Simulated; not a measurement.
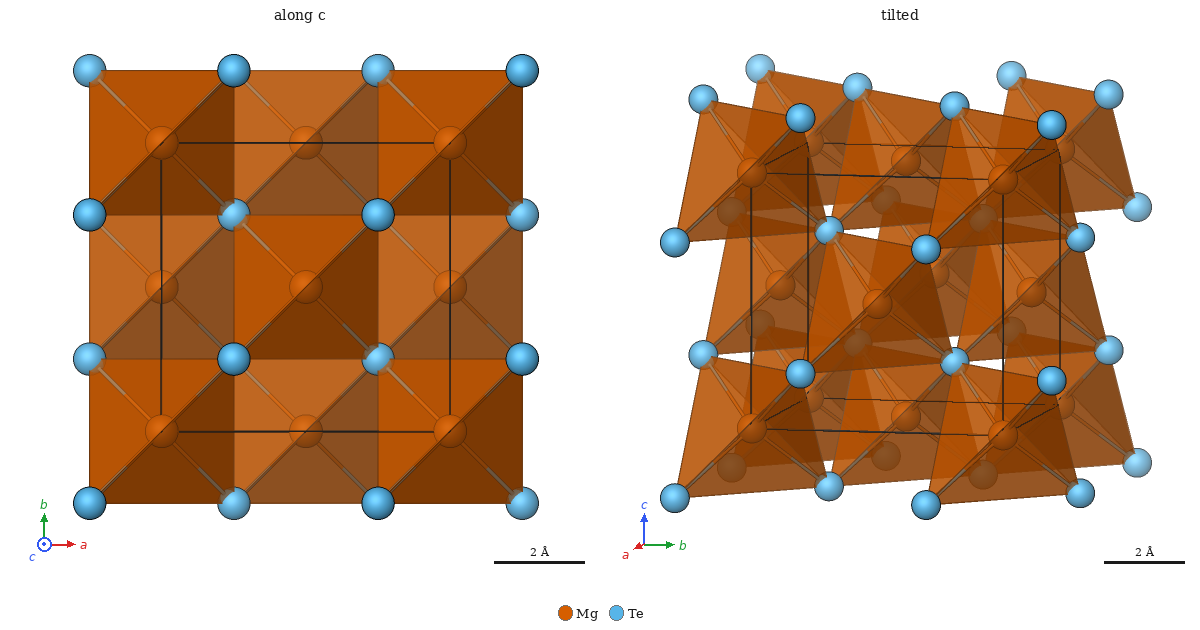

Polyhedral drawing of the structure, looking along the c axis and slightly off an axis. The edges of the conventional unit cell are marked. A few atoms beyond the faces are included.

MgTe, space group F-43m (No. 216), a = 6.47 Å, b = 6.47 Å, c = 6.47 Å, α = 90.00°, β = 90.00°, γ = 90.00°.

Computational set-up: G0W0 on PBE, plane waves, PAW, a kinetic-energy cutoff of 420 eV, k-points about 0.42 Å⁻¹ apart, no spin polarisation.

### What is the electronic character?

A semiconductor with a GW gap of 3.61 eV on the k-mesh; by the Kohn–Sham levels that the GW step starts from, with a gap of 2.41 eV, direct.

It goes back to a structure listed in the Materials Project. Earlier steps of the study may have refined or changed the cell and positions. A calculation with the program used it as input.

Cost: the run behind this (2 atoms in its input) took 35 s of wall time on 4 threads of Arm Neoverse V2, with a peak memory of 1.2 GiB. The host was shared, so the time is rough. The program was a development build.
